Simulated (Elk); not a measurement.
# Single-point calculation, with input and output: LuHg (part 2 of 2)

LuHg (2 atoms in the cell); DFT, PBE, all-electron APW+lo, speed of light scaled, Dirac cores, scalar-relativistic bands with second-variational spin-orbit coupling (Elk 11.2.3 (patched build)); R·Gmax 7.5, 9×9×9 k-mesh. The structure derives from an entry of the Crystallography Open Database. It belongs to a series of runs on one base structure; here: speed of light scaled by 5.

Geometry of the input (Å; fractional positions):
```
3.6070  0.0000  0.0000
0.0000  3.6070  0.0000
0.0000  0.0000  3.6070
Lu 0.5000  0.5000  0.5000
Hg 0.0000  0.0000  0.0000
```

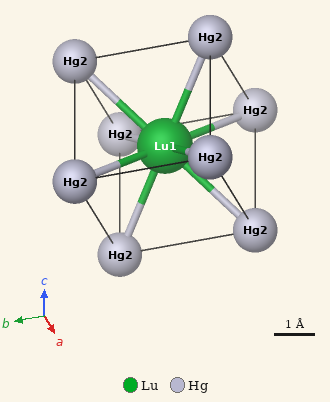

The structure (ball-and-stick view of the cell of the calculation, seen at an oblique angle; atoms are numbered from 1 in the order of the input).

### INFO.OUT, continued
```
Energies :
 Fermi                       :     0.16295413602751
 sum of occupied eigenvalues :     -19514.385948188
 electron kinetic            :      32458.217208971
 core electron kinetic       :      31761.980126227
 Coulomb                     :     -64157.721921753
 Coulomb potential           :     -51138.662517873
 nuclear-nuclear             :     -3049.4451546869
 electron-nuclear            :     -71143.838085890
 Hartree                     :      10035.561318824
 Madelung                    :     -38588.390662817
 xc potential                :     -833.94063928578
 xc effective B-field        :    -0.11996353084556E-09
 external B-field            :      0.0000000000000
 exchange                    :     -627.40812489279
 correlation                 :     -9.2347560725568
 electron entropic           :    -0.10409963806286E-02
 total energy                :     -32336.148634744
 (external B-field energy excluded from total)

Charges :
 core                        :    108.0000000
 valence                     :    43.00000000
 interstitial                :    2.844100832
 muffin-tins (core leakage)
  species : 1 (Lu)
   atom 1                    :    69.31973106     ( -0.4564179363E-06)
  species : 2 (Hg)
   atom 1                    :    78.83616811     (  0.3240111513E-03)
 total in muffin-tins        :    148.1558992
 total calculated charge     :    150.9994063
 total charge                :    151.0000000
 error                       :   0.5936557743E-03

Moments :
 interstitial                :   0.7383847603E-27 -0.1102411571E-26  0.4135560310E-28
 muffin-tins
  species : 1 (Lu)
   atom 1                    :   0.7692833622E-23 -0.5927323004E-23  0.7603449157E-23
  species : 2 (Hg)
   atom 1                    :  -0.1866962167E-22  0.3498511002E-23 -0.1276116878E-22
 total in muffin-tins        :  -0.1097678805E-22 -0.2428812002E-23 -0.5157719619E-23
 total moment                :  -0.1097604967E-22 -0.2429914414E-23 -0.5157678263E-23

┌─────────────────┐
│ Loop number : 2 │
└─────────────────┘

Energies :
 Fermi                       :     0.16402381483262
 sum of occupied eigenvalues :     -19514.385267220
 electron kinetic            :      32457.352368960
 core electron kinetic       :      31761.209660438
 Coulomb                     :     -64157.884567434
 Coulomb potential           :     -51138.477257188
 nuclear-nuclear             :     -3049.4451546869
 electron-nuclear            :     -71144.346624586
 Hartree                     :      10035.907211840
 Madelung                    :     -38588.645938840
 xc potential                :     -833.26037899235
 xc effective B-field        :    -0.11991890529166E-09
 external B-field            :      0.0000000000000
 exchange                    :     -627.41700509421
 correlation                 :     -9.2348423862901
 electron entropic           :    -0.10364972099379E-02
 total energy                :     -32337.185082451
 (external B-field energy excluded from total)

Charges :
 core                        :    108.0000000
 valence                     :    43.00000000
 interstitial                :    2.841671744
 muffin-tins (core leakage)
  species : 1 (Lu)
   atom 1                    :    69.31778393     ( -0.4566687366E-06)
  species : 2 (Hg)
   atom 1                    :    78.84054432     (  0.3233632565E-03)
 total in muffin-tins        :    148.1583283
 total calculated charge     :    150.9994077
 total charge                :    151.0000000
 error                       :   0.5923319666E-03

Moments :
 interstitial                :  -0.2558583583E-25 -0.1553702594E-25 -0.4968480476E-26
 muffin-tins
  species : 1 (Lu)
   atom 1                    :   0.7089747167E-23 -0.4869857239E-23 -0.5743162080E-23
  species : 2 (Hg)
   atom 1                    :  -0.1116534136E-22  0.2622496846E-23  0.6472055954E-23
 total in muffin-tins        :  -0.4075594192E-23 -0.2247360394E-23  0.7288938734E-24
 total moment                :  -0.4101180028E-23 -0.2262897420E-23  0.7239253930E-24

RMS change in Kohn-Sham potential (target) :   0.4314208276     (  0.1000000000E-05)
Absolute change in total energy (target)   :    1.036447707     (  0.1000000000E-04)

[... loops left out ...]

┌──────────────────┐
│ Loop number : 15 │
└──────────────────┘

Energies :
 Fermi                       :     0.28378016542271
 sum of occupied eigenvalues :     -19501.778055416
 electron kinetic            :      32463.104686921
 core electron kinetic       :      31761.195510669
 Coulomb                     :     -64161.929978687
 Coulomb potential           :     -51130.218256828
 nuclear-nuclear             :     -3049.4451546869
 electron-nuclear            :     -71160.703661011
 Hartree                     :      10048.218837011
 Madelung                    :     -38596.820850273
 xc potential                :     -834.66448550922
 xc effective B-field        :    -0.11201291249670E-09
 external B-field            :      0.0000000000000
 exchange                    :     -627.72193492987
 correlation                 :     -9.2376104597200
 electron entropic           :    -0.94627580584699E-03
 total energy                :     -32335.785783431
 (external B-field energy excluded from total)

Charges :
 core                        :    108.0000000
 valence                     :    43.00000000
 interstitial                :    2.719556176
 muffin-tins (core leakage)
  species : 1 (Lu)
   atom 1                    :    69.27812421     ( -0.4700331644E-06)
  species : 2 (Hg)
   atom 1                    :    79.00231961     (  0.2977123717E-03)
 total in muffin-tins        :    148.2804438
 total calculated charge     :    150.9994939
 total charge                :    151.0000000
 error                       :   0.5060789904E-03

Moments :
 interstitial                :   0.1050717463E-23 -0.9514572878E-24 -0.1238938789E-23
 muffin-tins
  species : 1 (Lu)
   atom 1                    :  -0.5295488285E-23 -0.1061081847E-22  0.1733923167E-23
  species : 2 (Hg)
   atom 1                    :   0.5412062158E-24 -0.5504386821E-23  0.1408104988E-22
 total in muffin-tins        :  -0.4754282069E-23 -0.1611520529E-22  0.1581497305E-22
 total moment                :  -0.3703564606E-23 -0.1706666258E-22  0.1457603426E-22

RMS change in Kohn-Sham potential (target) :   0.4748304226E-07 (  0.1000000000E-05)
Absolute change in total energy (target)   :   0.5588564818E-05 (  0.1000000000E-04)

Convergence targets achieved

┌──────────────────┐
│ Loop number : 16 │
└──────────────────┘

Energies :
 Fermi                       :     0.28378014903031
 sum of occupied eigenvalues :     -19501.778056718
 electron kinetic            :      32463.104682589
 core electron kinetic       :      31761.195506921
 Coulomb                     :     -64161.929975137
 Coulomb potential           :     -51130.218254731
 nuclear-nuclear             :     -3049.4451546869
 electron-nuclear            :     -71160.703656191
 Hartree                     :      10048.218835741
 Madelung                    :     -38596.820847772
 xc potential                :     -834.66448457562
 xc effective B-field        :    -0.11201286795329E-09
 external B-field            :      0.0000000000000
 exchange                    :     -627.72193486922
 correlation                 :     -9.2376104560265
 electron entropic           :    -0.94627629196477E-03
 total energy                :     -32335.785784150
 (external B-field energy excluded from total)

Charges :
 core                        :    108.0000000
 valence                     :    43.00000000
 interstitial                :    2.719556098
 muffin-tins (core leakage)
  species : 1 (Lu)
   atom 1                    :    69.27812426     ( -0.4700311180E-06)
  species : 2 (Hg)
   atom 1                    :    79.00231964     (  0.2977123663E-03)
 total in muffin-tins        :    148.2804439
 total calculated charge     :    150.9994939
 total charge                :    151.0000000
 error                       :   0.5060786149E-03

Moments :
 interstitial                :   0.4429761354E-23  0.3922927551E-23  0.4502377992E-23
 muffin-tins
  species : 1 (Lu)
   atom 1                    :  -0.3390936842E-23 -0.7679426854E-23 -0.1353308592E-23
  species : 2 (Hg)
   atom 1                    :   0.1297001424E-22  0.9937469561E-23 -0.1434267442E-22
 total in muffin-tins        :   0.9579077403E-23  0.2258042706E-23 -0.1569598301E-22
 total moment                :   0.1400883876E-22  0.6180970257E-23 -0.1119360502E-22

┌──────────────────────────────┐
│ Self-consistent loop stopped │
└──────────────────────────────┘

Warning : core states of species 2 leak from the muffin-tin :   0.2977123663E-03

Wrote STATE.OUT
```

### File EFG.OUT
```
(electric field gradient tensor is in Cartesian coordinates)


Species :    1 (Lu), atom :    1

 EFG tensor :
 -0.8549633376E-17 -0.3705461439E-16  0.1080263540E-15
 -0.3705461439E-16  0.7354784546E-17  0.1655486657E-16
  0.1080263540E-15  0.1655486657E-16  0.1194848831E-17
 trace :  -0.5161492251E-31
 eigenvalues :
 -0.1230856574E-15  0.1661454912E-16  0.1064711083E-15


Species :    2 (Hg), atom :    1

 EFG tensor :
  0.5206727512E-17 -0.6077228744E-16  0.2030449005E-15
 -0.6077228744E-16  0.2760244259E-17  0.1095436749E-18
  0.2030449005E-15  0.1095436749E-18 -0.7966971771E-17
 trace :   0.8165942964E-31
 eigenvalues :
 -0.2130232809E-15  0.1939049863E-17  0.2110842310E-15
```

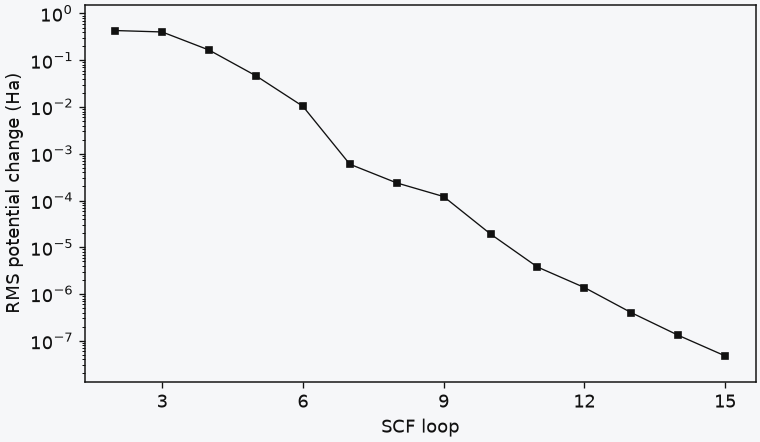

Convergence of the self-consistent field: RMS potential change against the SCF loop. The residual falls at every step.

### Summary

| quantity | value |
| --- | --- |
| outcome | converged |
| space group (tolerance 0.01 Å) | Pm-3m (221) |
| total energy | −32335.785784 hartree |
| Fermi energy | 0.283780 hartree |
| wall time | 77 s |
| peak memory | 0.09 GiB |

Warnings of the run: spin-orbit splittings by the second variation are low, by 9 per cent in xenon's p shell and 22 in radon's: local-orbitals by j (lorbdm 7 and 8, zora) mend levels alone; core states of species 2 leak from the muffin-tin.

Hardware: one thread of Arm Neoverse V2. The host was shared with other jobs.
